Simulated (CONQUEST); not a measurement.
## Energy of Ag along an even scaling of the cell

System: Ag (P6₃/mmc, 4 atoms in the cell).
Method: Kohn-Sham DFT of a periodic cell, PBE, PseudoDojo NC PBE, no spin polarisation (CONQUEST 1.3).

The 7 runs differ only in the geometry, by an even scaling of the cell at fixed fractional positions. The structure derives from an entry of the Crystallography Open Database.

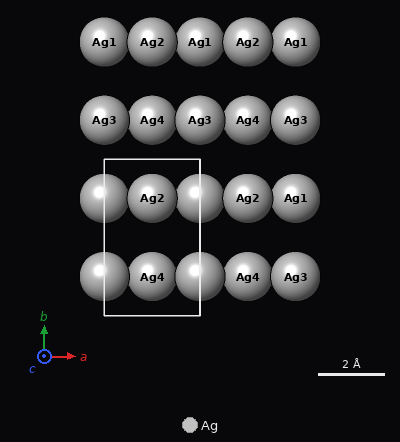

Figure 1. The structure of run 4 (spheres-only view of the cell of the calculation, repeated 2 × 2 × 1, along the c axis; atoms are numbered from 1 in the order of the input).

**Input of run 4**
```
IO.Title Ag
IO.Coordinates coords.dat
IO.FractionalAtomicCoords T
IO.Iprint 2
IO.Iprint_init 1
General.NumberOfSpecies 1
General.PseudopotentialType hamann
AtomMove.TypeOfRun static
AtomMove.FullStress T
Grid.PointsAlongX 32
Grid.PointsAlongY 48
Grid.PointsAlongZ 48
DM.SolutionMethod diagon
Diag.MPMesh T
Diag.GammaCentred T
Diag.MPMeshX 9
Diag.MPMeshY 6
Diag.MPMeshZ 5
Diag.kT 0.00183747
minE.SCTolerance 1e-6
SC.MaxIters 100
IO.AtomChargeOutput T
%block ChemicalSpeciesLabel
1 107.870 Ag
%endblock
```

Command:
```bash
OMP_NUM_THREADS=1 Conquest
```

Lattice vectors (Å) and fractional positions of run 4:
```
   2.930000    0.000000    0.000000
   0.000000    4.790000    0.000000
   0.000000    0.000000    5.074909
Ag  0.000000  0.750000  0.333333
Ag  0.500000  0.750000  0.833333
Ag  0.000000  0.250000  0.666667
Ag  0.500000  0.250000  0.166667
```

Run 3 has the same physical settings and fractional positions; its lattice vectors (Å) are:
```
   2.910335    0.000000    0.000000
   0.000000    4.757851    0.000000
   0.000000    0.000000    5.040848
```

**Results, with one run withheld**

| run | volume per atom (Å³) | free energy per atom, from the lowest run given (meV) | pressure (GPa) |
| --- | --- | --- | --- |
| 1 | 16.738 | 31.57 | 8.26 |
| 2 | 17.094 | 16.22 | 5.68 |
| 3 | 17.450 | ? | ? |
| 4 | 17.806 | 1.02 | 1.26 |
| 5 | 18.162 | 0.00 | −0.42 |
| 6 | 18.518 | 2.54 | −2.05 |
| 7 | 18.875 | 8.53 | −3.33 |

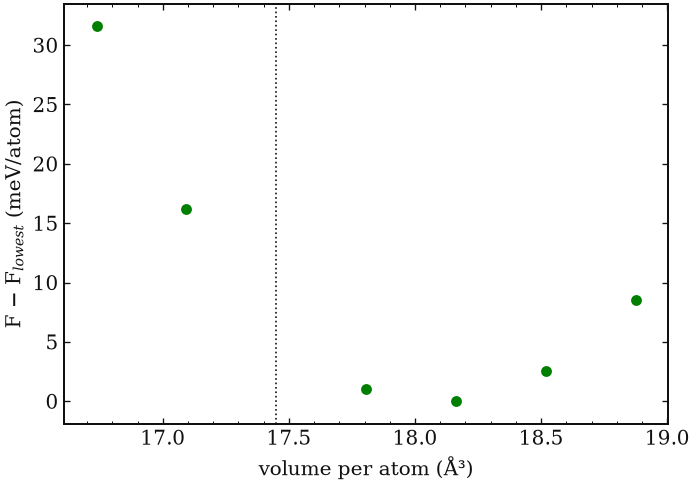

Figure 2. Free energy per atom of the runs given; the dotted line marks run 3.

What should run 3 give?

A cubic polynomial in V^(−2/3) (the Birch–Murnaghan form), fitted to the 6 runs given, misses them by at most 0.05 meV per atom. With x = V^(−2/3) − 0.14647 Å⁻², it reads F = 0.75112 + 1373.9 x + 5.3183e+05 x² + 2.3092e+06 x³ (meV per atom). At run 3 it gives 6.26 meV per atom, and the run itself gives 6.15. The slope of the fit gives a pressure −dF/dV of 3.38 GPa there, and the run prints 3.35 GPa. The fit has its minimum at 18.080 Å³ per atom, where V d²F/dV² gives 86.8 GPa. Cell shape and fractional positions are held, so this is the stiffness under even scaling; the relaxed bulk modulus wasn't computed.

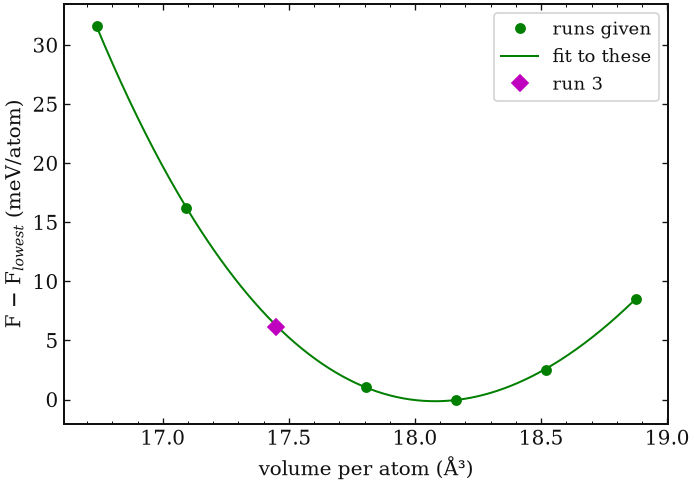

Figure 3. The fit and the withheld run.

**Some lines of the output (run 3)**
```
[...]
          DFT Total Energy                 :      -619.986850887849869 Ha
          Free Energy (E-TS)               :      -620.045258759814260 Ha
          DFT Total Energy                 :      -620.042874230514371 Ha
          Free Energy (E-TS)               :      -620.044251463257524 Ha
          DFT Total Energy                 :      -620.043856371339871 Ha
          Free Energy (E-TS)               :      -620.044179558818200 Ha
          DFT Total Energy                 :      -620.043861397711680 Ha
          Free Energy (E-TS)               :      -620.044179694670333 Ha
          DFT Total Energy                 :      -620.043862521548931 Ha
          Free Energy (E-TS)               :      -620.044179300642554 Ha
          DFT Total Energy                 :      -620.043862702412753 Ha
      | Free Energy as E-TS      =      -620.044179300642554 Ha
      |* DFT total energy        =      -620.043862702412753 Ha
    force: Average pressure:      3.34716360 GPa
```

Notes: With a small basis of atomic orbitals these values can differ much from converged plane-wave results.

Timing: 7 timed runs behind this (PBE equation of state) took 58 to 71 s of wall time each (median 62 s), on one thread of Intel Xeon Platinum 8581C (Emerald Rapids). The hosts were shared, so the times are rough.
